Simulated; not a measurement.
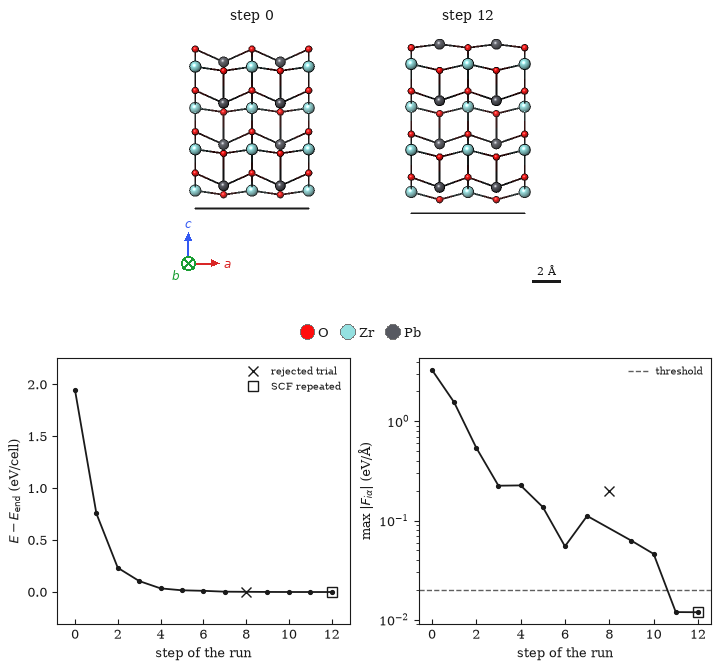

First and last geometry of a relaxation of a slab of composition ZrPbO3 (cut from the Amm2 phase), with the history of the run. Style: ball-and-stick. Shown: the 2 × 1 repeat of the cell, outlined in the plane, without the vacuum (origin shifted), along the b axis.

The slab is the (0 0 1) face of ZrPbO3.

These are results of DFT PBEsol, scalar-relativistic, plane waves, PAW, not measurements.

Input file:
```yaml
crystal:
  lattice:
    - [4.1159824255, 0.0, 0.0]
    - [0.0, 5.860942597, 0.0]
    - [0.0, 0.0, 25.5648441881]
  atoms:
    - { symbol: O, position: [0.0, 0.0, 0.2933716296] }
    - { symbol: Zr, position: [0.5, 0.0, 0.305132756] }
    - { symbol: Pb, position: [0.0, 0.5, 0.3186208432] }
    - { symbol: O, position: [0.5, 0.266255627, 0.3548830619] }
    - { symbol: O, position: [0.5, 0.733744373, 0.3548830619] }
    - { symbol: O, position: [0.0, 0.5, 0.4106200658] }
    - { symbol: Zr, position: [0.5, 0.5, 0.4223811921] }
    - { symbol: Pb, position: [0.0, 0.0, 0.4358692793] }
    - { symbol: O, position: [0.5, 0.766255627, 0.4721314981] }
    - { symbol: O, position: [0.5, 0.233744373, 0.4721314981] }
    - { symbol: O, position: [0.0, 0.0, 0.5278685019] }
    - { symbol: Zr, position: [0.5, 0.0, 0.5396296283] }
    - { symbol: Pb, position: [0.0, 0.5, 0.5531177155] }
    - { symbol: O, position: [0.5, 0.266255627, 0.5893799342] }
    - { symbol: O, position: [0.5, 0.733744373, 0.5893799342] }
    - { symbol: O, position: [0.0, 0.5, 0.6451169381] }
    - { symbol: Zr, position: [0.5, 0.5, 0.6568780644] }
    - { symbol: Pb, position: [0.0, 0.0, 0.6703661517] }
    - { symbol: O, position: [0.5, 0.766255627, 0.7066283704] }
    - { symbol: O, position: [0.5, 0.233744373, 0.7066283704] }
basis:
  ecutwfc: 420
kpoints:
  mp_grid: { grid: [7, 5, 1] }
hamiltonian:
  xc: pbesol
scf:
  occupations: { method: gaussian, width: 0.05 }
output:
  forces: true
  eigenvalues: true
  write_density: true
  write_potential: true
  elf: true
  volumetric_format: npy
relax:
  adjacent_minimum: "off"
  f_tol: 0.02
  max_steps: 60
efield:
  axis: 3
  dipole_correction: true
  ramp_width: 0.04
```

Launched with:
```bash
dft run input.yaml --threads 4 --pin off --max-ram 9216MiB --backend cpu --events-out ev --progress --plain --runs-dir out
```

**Read the history and describe the run.**

It converged. After 10 accepted moves (12 points after the start) the energy has fallen by 1.946 eV per cell of the calculation. Largest force component: 3.3 eV/Å at the start, 0.012 eV/Å at the end. The line search rejected the trial step at point 8 of the run, counted from 0. 1 step only repeated the SCF at the same geometry. Pb18 moves most relative to the layer's centre: 1.29 Å along the normal (+c). Largest moves by element: Pb 1.29 Å, O 0.36 Å, Zr 0.20 Å. The cell stays as it was. Some distances before and after: O10–Zr12 2.203 → 2.419 Å, O14–Zr17 2.203 → 2.399 Å, Pb13–O16 2.352 → 2.198 Å, Pb18–O19 2.640 → 2.494 Å. Among the angles between lasting bonds that change: O19–Pb18–O20 138.9° → 168.1°, Zr17–O19–Pb18 100.4° → 120.3°, O1–Zr2–O1 163.4° → 149.7°.

The PBEsol relaxation behind this (20 atoms in its input) took 9.9 min (wall time) on 4 threads of Arm Neoverse V1, with a peak memory of 1.9 GiB. The host was shared, and the program was a development build.
